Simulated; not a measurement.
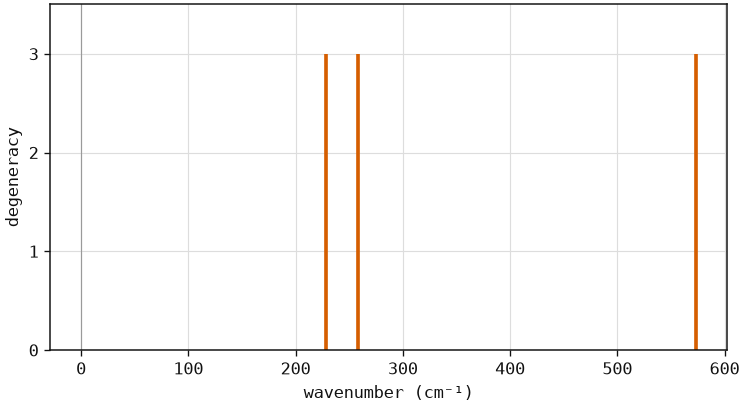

The picture above shows the zone-centre optical phonon frequencies (the three acoustic modes are left out).

Computed with an electronic-structure code: harmonic phonon frequencies at the zone centre with atoms at rest in the given cell, without the long-range term of polar modes, the three translations left out, imaginary frequencies are negative; plane waves with PAW datasets, Γ-centred k mesh. Level: LDA, no spin polarisation.

Question: For which of these solids was it computed?
A. SnI₂, Fm-3m (No. 225), 36.8 Å³/atom
B. ScH₂, Fm-3m (No. 225), 8.6 Å³/atom
C. TaF₃, Pm-3m (No. 221), 16.4 Å³/atom

Answer: C, TaF₃: modes from 228.2 to 573.6 cm⁻¹. The others give: ScH₂, modes from 1048.5 to 1227.7 cm⁻¹; SnI₂, modes from 41.1 to 92.2 cm⁻¹.

For ScH₂, limits of the calculation: metal sensitive to the k mesh.

For SnI₂, limits of the calculation: response not fully shown to be converged on the k mesh.

For TaF₃, limits of the calculation: metal sensitive to the k mesh.

Timing: 3 timed runs behind this (LDA phonon) needed 27 s to 4.9 min of wall time each, on one thread (processor not recorded). Launch command of the longest: `dft run input.yaml --threads 1 --pin off --max-ram 1228MiB --backend cpu --events-out ev --progress --plain --runs-dir out`. The program was a development build.
